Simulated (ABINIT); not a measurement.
Geometry relaxation of Sb (part 2 of 2)

Continued. System: Sb (1 atom in the cell). Method: Kohn-Sham DFT of a periodic cell, LDA, PseudoDojo NC SR LDA v0.4.1 standard, no spin polarisation (ABINIT 10.8.3); cutoff 1142.88 eV, 8×8×8 k-mesh, fermi-dirac of 0.05 eV. The structure derives from a Materials Project entry.

Geometry of the input (Å; fractional positions):
```
0.0000  2.3712  2.3712
2.3712  0.0000  2.3712
2.3712  2.3712  0.0000
Sb 0.0000  0.0000  0.0000
```

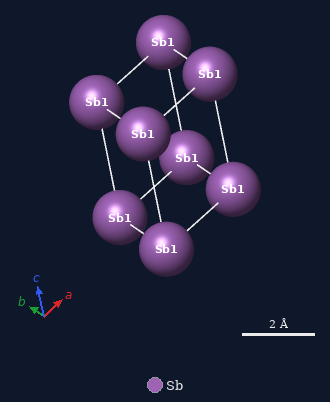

Figure 1. The geometry at step 2 of the log (spheres-only view of the cell of the calculation, seen slightly off an axis; atoms are numbered from 1 in the order of the input).

**Output, continued**
```
 Cartesian coordinates (xcart) [bohr]
  0.00000000000000E+00  0.00000000000000E+00  0.00000000000000E+00
 Reduced coordinates (xred)
  0.00000000000000E+00  0.00000000000000E+00  0.00000000000000E+00
 Cartesian forces (fcart) [Ha/bohr]; max,rms= 0.00000E+00 0.00000E+00 (free atoms)
 -0.00000000000000E+00 -0.00000000000000E+00 -0.00000000000000E+00
 Gradient of E wrt nuclear positions in reduced coordinates (gred)
  0.00000000000000E+00  0.00000000000000E+00  0.00000000000000E+00
 Scale of Primitive Cell (acell) [bohr]
  6.32606137069376E+00  6.32606137069376E+00  6.32606137069376E+00
 Real space primitive translations (rprimd) [bohr]
  0.00000000000000E+00  4.47320089341983E+00  4.47320089341983E+00
  4.47320089341983E+00  0.00000000000000E+00  4.47320089341983E+00
  4.47320089341983E+00  4.47320089341983E+00  0.00000000000000E+00
 Unitary Cell Volume (ucvol) [Bohr^3]=  1.79013261243759E+02
 Angles (23,13,12)= [degrees]
  6.00000000000000E+01  6.00000000000000E+01  6.00000000000000E+01
 Lengths [Bohr]
  6.32606137069376E+00  6.32606137069376E+00  6.32606137069376E+00
 Stress tensor in cartesian coordinates (strten) [Ha/bohr^3]
  4.63941727418329E-05  0.00000000000000E+00  0.00000000000000E+00
  0.00000000000000E+00  4.63941727418329E-05  0.00000000000000E+00
  0.00000000000000E+00  0.00000000000000E+00  4.63941727418295E-05
 Total energy (etotal) [Ha]= -9.07280834360205E+01

 Difference of energy with previous step (new-old):
           Absolute (Ha)=-4.89710E-05
           Relative     =-5.39755E-07

--- Iteration: ( 3/50) Internal Cycle: (1/1)
--------------------------------------------------------------------------------

---SELF-CONSISTENT-FIELD CONVERGENCE--------------------------------------------

--- !BeginCycle
iteration_state: {dtset: 1, itime: 3, icycle: 1, }
solver: {iscf: 7, nstep: 80, nline: 4, wfoptalg: 0, }
tolerances: {tolvrs: 1.00E-12, }
...

     iter   Etot(hartree)      deltaE(h)  residm     vres2
 ETOT  1  -90.725669756773    -9.073E+01 2.055E-05 3.437E+01
 ETOT  2  -90.728083502840    -2.414E-03 1.796E-05 4.520E-01
 ETOT  3  -90.728158492978    -7.499E-05 1.040E-05 7.351E-02
 ETOT  4  -90.728166070328    -7.577E-06 3.701E-06 7.373E-04
 ETOT  5  -90.728166139504    -6.918E-08 1.390E-06 7.429E-06
 ETOT  6  -90.728166139898    -3.941E-10 9.235E-07 3.240E-08
 ETOT  7  -90.728166139904    -6.139E-12 4.437E-07 9.613E-11
 ETOT  8  -90.728166139902     2.359E-12 3.423E-07 1.512E-12
 ETOT  9  -90.728166139906    -4.306E-12 1.700E-07 1.286E-14

 At SCF step    9       vres2   =  1.29E-14 < tolvrs=  1.00E-12 =>converged.

 Cartesian components of stress tensor (hartree/bohr^3)
  sigma(1 1)= -1.54772801E-06  sigma(3 2)=  0.00000000E+00
  sigma(2 2)= -1.54772801E-06  sigma(3 1)=  0.00000000E+00
  sigma(3 3)= -1.54772801E-06  sigma(2 1)=  0.00000000E+00

--- !ResultsGS
iteration_state: {dtset: 1, itime: 3, icycle: 1, }
comment   : Summary of ground state results
lattice_vectors:
- [  0.0000000,   4.4428448,   4.4428448, ]
- [  4.4428448,   0.0000000,   4.4428448, ]
- [  4.4428448,   4.4428448,   0.0000000, ]
lattice_lengths: [   6.28313,    6.28313,    6.28313, ]
lattice_angles: [ 60.000,  60.000,  60.000, ] # degrees, (23, 13, 12)
lattice_volume:   1.7539347E+02
convergence: {deltae: -4.306E-12, res2:  1.286E-14, residm:  1.700E-07, diffor: null, }
etotal    :  -9.07281661E+01
entropy   :   0.00000000E+00
fermie    :   3.00953538E-01
cartesian_stress_tensor: # hartree/bohr^3
- [ -1.54772801E-06,   0.00000000E+00,   0.00000000E+00, ]
- [  0.00000000E+00,  -1.54772801E-06,   0.00000000E+00, ]
- [  0.00000000E+00,   0.00000000E+00,  -1.54772801E-06, ]
pressure_GPa:   4.5536E-02
xred      :
- [  0.0000E+00,   0.0000E+00,   0.0000E+00, Sb]
cartesian_forces: # hartree/bohr
- [ -0.00000000E+00,  -0.00000000E+00,  -0.00000000E+00, ]
force_length_stats: {min:   0.00000000E+00, max:   0.00000000E+00, mean:   0.00000000E+00, }
...

 Integrated electronic density in atomic spheres:
 ------------------------------------------------
 Atom  Sphere_radius  Integrated_density
    1        2.00000         11.20556169

---OUTPUT-----------------------------------------------------------------------

 Cartesian coordinates (xcart) [bohr]
  0.00000000000000E+00  0.00000000000000E+00  0.00000000000000E+00
 Reduced coordinates (xred)
  0.00000000000000E+00  0.00000000000000E+00  0.00000000000000E+00
 Cartesian forces (fcart) [Ha/bohr]; max,rms= 0.00000E+00 0.00000E+00 (free atoms)
 -0.00000000000000E+00 -0.00000000000000E+00 -0.00000000000000E+00
 Gradient of E wrt nuclear positions in reduced coordinates (gred)
  0.00000000000000E+00  0.00000000000000E+00  0.00000000000000E+00
 Scale of Primitive Cell (acell) [bohr]
  6.28313137058056E+00  6.28313137058055E+00  6.28313137058055E+00
 Real space primitive translations (rprimd) [bohr]
  0.00000000000000E+00  4.44284479922344E+00  4.44284479922344E+00
  4.44284479922344E+00  0.00000000000000E+00  4.44284479922344E+00
  4.44284479922344E+00  4.44284479922344E+00  0.00000000000000E+00
 Unitary Cell Volume (ucvol) [Bohr^3]=  1.75393471044265E+02
 Angles (23,13,12)= [degrees]
  6.00000000000000E+01  6.00000000000000E+01  6.00000000000000E+01
 Lengths [Bohr]
  6.28313137058056E+00  6.28313137058055E+00  6.28313137058055E+00
 Stress tensor in cartesian coordinates (strten) [Ha/bohr^3]
 -1.54772801090088E-06  0.00000000000000E+00  0.00000000000000E+00
  0.00000000000000E+00 -1.54772801091128E-06  0.00000000000000E+00
  0.00000000000000E+00  0.00000000000000E+00 -1.54772801090608E-06
 Total energy (etotal) [Ha]= -9.07281661399059E+01

 Difference of energy with previous step (new-old):
           Absolute (Ha)=-8.27039E-05
           Relative     =-9.11557E-07

--- Iteration: ( 4/50) Internal Cycle: (1/1)
--------------------------------------------------------------------------------

---SELF-CONSISTENT-FIELD CONVERGENCE--------------------------------------------

--- !BeginCycle
iteration_state: {dtset: 1, itime: 4, icycle: 1, }
solver: {iscf: 7, nstep: 80, nline: 4, wfoptalg: 0, }
tolerances: {tolvrs: 1.00E-12, }
...

     iter   Etot(hartree)      deltaE(h)  residm     vres2
 ETOT  1  -90.728163651163    -9.073E+01 1.379E-07 3.518E-02
 ETOT  2  -90.728166139880    -2.489E-06 9.985E-08 4.639E-04
 ETOT  3  -90.728166217949    -7.807E-08 2.242E-08 7.387E-05
 ETOT  4  -90.728166225623    -7.673E-09 2.483E-08 7.217E-07
 ETOT  5  -90.728166225689    -6.594E-11 6.872E-09 7.454E-09
 ETOT  6  -90.728166225691    -2.174E-12 8.895E-09 3.371E-11
 ETOT  7  -90.728166225689     1.421E-12 2.374E-09 9.970E-14

 At SCF step    7       vres2   =  9.97E-14 < tolvrs=  1.00E-12 =>converged.

 Cartesian components of stress tensor (hartree/bohr^3)
  sigma(1 1)=  4.43632505E-08  sigma(3 2)=  0.00000000E+00
  sigma(2 2)=  4.43632504E-08  sigma(3 1)=  0.00000000E+00
  sigma(3 3)=  4.43632505E-08  sigma(2 1)=  0.00000000E+00

--- !ResultsGS
iteration_state: {dtset: 1, itime: 4, icycle: 1, }
comment   : Summary of ground state results
lattice_vectors:
- [  0.0000000,   4.4438056,   4.4438056, ]
- [  4.4438056,   0.0000000,   4.4438056, ]
- [  4.4438056,   4.4438056,   0.0000000, ]
lattice_lengths: [   6.28449,    6.28449,    6.28449, ]
lattice_angles: [ 60.000,  60.000,  60.000, ] # degrees, (23, 13, 12)
lattice_volume:   1.7550729E+02
convergence: {deltae:  1.421E-12, res2:  9.970E-14, residm:  2.374E-09, diffor: null, }
etotal    :  -9.07281662E+01
entropy   :   0.00000000E+00
fermie    :   3.00657678E-01
cartesian_stress_tensor: # hartree/bohr^3
- [  4.43632505E-08,   0.00000000E+00,   0.00000000E+00, ]
- [  0.00000000E+00,   4.43632504E-08,   0.00000000E+00, ]
- [  0.00000000E+00,   0.00000000E+00,   4.43632505E-08, ]
pressure_GPa:  -1.3052E-03
xred      :
- [  0.0000E+00,   0.0000E+00,   0.0000E+00, Sb]
cartesian_forces: # hartree/bohr
- [ -0.00000000E+00,  -0.00000000E+00,  -0.00000000E+00, ]
force_length_stats: {min:   0.00000000E+00, max:   0.00000000E+00, mean:   0.00000000E+00, }
...

 Integrated electronic density in atomic spheres:
 ------------------------------------------------
 Atom  Sphere_radius  Integrated_density
    1        2.00000         11.20683854

---OUTPUT-----------------------------------------------------------------------

 Cartesian coordinates (xcart) [bohr]
  0.00000000000000E+00  0.00000000000000E+00  0.00000000000000E+00
 Reduced coordinates (xred)
  0.00000000000000E+00  0.00000000000000E+00  0.00000000000000E+00
 Cartesian forces (fcart) [Ha/bohr]; max,rms= 0.00000E+00 0.00000E+00 (free atoms)
 -0.00000000000000E+00 -0.00000000000000E+00 -0.00000000000000E+00
 Gradient of E wrt nuclear positions in reduced coordinates (gred)
  0.00000000000000E+00  0.00000000000000E+00  0.00000000000000E+00
 Scale of Primitive Cell (acell) [bohr]
  6.28449015982437E+00  6.28449015982437E+00  6.28449015982437E+00
 Real space primitive translations (rprimd) [bohr]
  0.00000000000000E+00  4.44380560831194E+00  4.44380560831194E+00
  4.44380560831194E+00  0.00000000000000E+00  4.44380560831194E+00
  4.44380560831194E+00  4.44380560831194E+00  0.00000000000000E+00
 Unitary Cell Volume (ucvol) [Bohr^3]=  1.75507287368260E+02
 Angles (23,13,12)= [degrees]
  6.00000000000000E+01  6.00000000000000E+01  6.00000000000000E+01
 Lengths [Bohr]
  6.28449015982437E+00  6.28449015982437E+00  6.28449015982437E+00
 Stress tensor in cartesian coordinates (strten) [Ha/bohr^3]
  4.43632504534136E-08  0.00000000000000E+00  0.00000000000000E+00
  0.00000000000000E+00  4.43632504499442E-08  0.00000000000000E+00
  0.00000000000000E+00  0.00000000000000E+00  4.43632504516789E-08
 Total energy (etotal) [Ha]= -9.07281662256894E+01

 Difference of energy with previous step (new-old):
           Absolute (Ha)=-8.57835E-08
           Relative     =-9.45500E-10

 At Broyd/MD step   4, gradients are converged :
  max grad (force/stress) = 4.4363E-06 < tolmxf= 2.0000E-05 ha/bohr (free atoms)

================================================================================

 ----iterations are completed or convergence reached----

 Mean square residual over all n,k,spin=   75.362E-13; max=  23.740E-10
 reduced coordinates (array xred) for    1 atoms
       0.000000000000      0.000000000000      0.000000000000
 rms dE/dt=  0.0000E+00; max dE/dt=  0.0000E+00; dE/dt below (all hartree)
    1       0.000000000000      0.000000000000      0.000000000000

 cartesian coordinates (angstrom) at end:
    1      0.00000000000000     0.00000000000000     0.00000000000000

 cartesian forces (hartree/bohr) at end:
    1     -0.00000000000000    -0.00000000000000    -0.00000000000000
 frms,max,avg= 0.0000000E+00 0.0000000E+00   0.000E+00  0.000E+00  0.000E+00 h/b

 cartesian forces (eV/Angstrom) at end:
    1     -0.00000000000000    -0.00000000000000    -0.00000000000000
 frms,max,avg= 0.0000000E+00 0.0000000E+00   0.000E+00  0.000E+00  0.000E+00 e/A
 length scales=  6.284490159824  6.284490159824  6.284490159824 bohr
              =  3.325608972467  3.325608972467  3.325608972467 angstroms
 Fermi (or HOMO) energy (hartree) =   0.30066   Average Vxc (hartree)=  -0.41618
 Eigenvalues (hartree) for nkpt=  29  k points:
 kpt#   1, nband= 12, wtk=  0.00195, kpt=  0.0000  0.0000  0.0000 (reduced coord)
  -0.76654   -0.76654   -0.76654   -0.76496   -0.76496   -0.18078    0.50652    0.50652
   0.50652    0.69706    0.70101    0.70101
      occupation numbers for kpt#   1
   2.00000    2.00000    2.00000    2.00000    2.00000    2.00000    0.00000    0.00000
   0.00000    0.00000    0.00000    0.00000
 prteigrs : prtvol=0 or 1, do not print more k-points.

--- !EnergyTerms
iteration_state     : {dtset: 1, itime: 4, icycle: 1, }
comment             : Components of total free energy in Hartree
kinetic             :  5.31002884223379E+01
hartree             :  1.93010767153249E+01
xc                  : -2.24069987602305E+01
Ewald energy        : -5.80355025401008E+01
psp_core            :  2.27002719911729E+00
local_psp           : -6.55911311552403E+01
non_local_psp       : -1.93655740951533E+01
internal            : -9.07278142139447E+01
'-kT*entropy'       : -3.52011744719443E-04
total_energy        : -9.07281662256894E+01
total_energy_eV     : -2.46883917455680E+03
band_energy         : -7.12117587538606E+00
...

 Cartesian components of stress tensor (hartree/bohr^3)
  sigma(1 1)=  4.43632505E-08  sigma(3 2)=  0.00000000E+00
  sigma(2 2)=  4.43632504E-08  sigma(3 1)=  0.00000000E+00
  sigma(3 3)=  4.43632505E-08  sigma(2 1)=  0.00000000E+00

-Cartesian components of stress tensor (GPa)         [Pressure= -1.3052E-03 GPa]
- sigma(1 1)=  1.30521189E-03  sigma(3 2)=  0.00000000E+00
- sigma(2 2)=  1.30521189E-03  sigma(3 1)=  0.00000000E+00
- sigma(3 3)=  1.30521189E-03  sigma(2 1)=  0.00000000E+00

== END DATASET(S) ==============================================================
================================================================================

 -outvars: echo values of variables after computation  --------
            acell      6.2844901598E+00  6.2844901598E+00  6.2844901598E+00 Bohr
           etotal     -9.0728166226E+01
            fcart     -0.0000000000E+00 -0.0000000000E+00 -0.0000000000E+00
            rprim      0.0000000000E+00  7.0710678119E-01  7.0710678119E-01
                       7.0710678119E-01  0.0000000000E+00  7.0710678119E-01
                       7.0710678119E-01  7.0710678119E-01  0.0000000000E+00
           strten      4.4363250453E-08  4.4363250450E-08  4.4363250452E-08
                       0.0000000000E+00  0.0000000000E+00  0.0000000000E+00
 Calculation completed.
```

**Trajectory as extended XYZ (Å, eV, eV/Å), 4 frames, from step=0 to step=3**
```
1
Lattice="0.0000 2.3712 2.3712 2.3712 0.0000 2.3712 2.3712 2.3712 0.0000" Properties=species:S:1:pos:R:3:forces:R:3 step=0 energy=-2468.83559
Sb    0.0000    0.0000    0.0000    0.0000   0.0000   0.0000
1
Lattice="0.0000 2.3671 2.3671 2.3671 0.0000 2.3671 2.3671 2.3671 0.0000" Properties=species:S:1:pos:R:3:forces:R:3 step=1 energy=-2468.83692
Sb    0.0000    0.0000    0.0000    0.0000   0.0000   0.0000
1
Lattice="0.0000 2.3511 2.3511 2.3511 0.0000 2.3511 2.3511 2.3511 0.0000" Properties=species:S:1:pos:R:3:forces:R:3 step=2 energy=-2468.83917
Sb    0.0000    0.0000    0.0000    0.0000   0.0000   0.0000
1
Lattice="0.0000 2.3516 2.3516 2.3516 0.0000 2.3516 2.3516 2.3516 0.0000" Properties=species:S:1:pos:R:3:forces:R:3 step=3 energy=-2468.83918
Sb    0.0000    0.0000    0.0000    0.0000   0.0000   0.0000
```

**Results in brief**

```csv
quantity,value
outcome,converged
space group (tolerance 0.01 Å),Fm-3m (225)
electrons treated,15
free energy,−2468.8392 eV
Fermi energy,8.181 eV
gap on the k-point mesh,none (metallic)
pressure,0.00 GPa
final volume,26.01 Å³
largest force (length of the vector) at the end,under 0.001 eV/Å
final cell,"a = 3.326 Å, b = 3.326 Å, c = 3.326 Å, α = 60.00°, β = 60.00°, γ = 60.00°"
wall time,16 s (CPU time 65 s)
peak memory,0.32 GiB
```

Hardware: 4 MPI ranks of AMD EPYC 9R45 (Zen 5). The host was shared with other jobs.
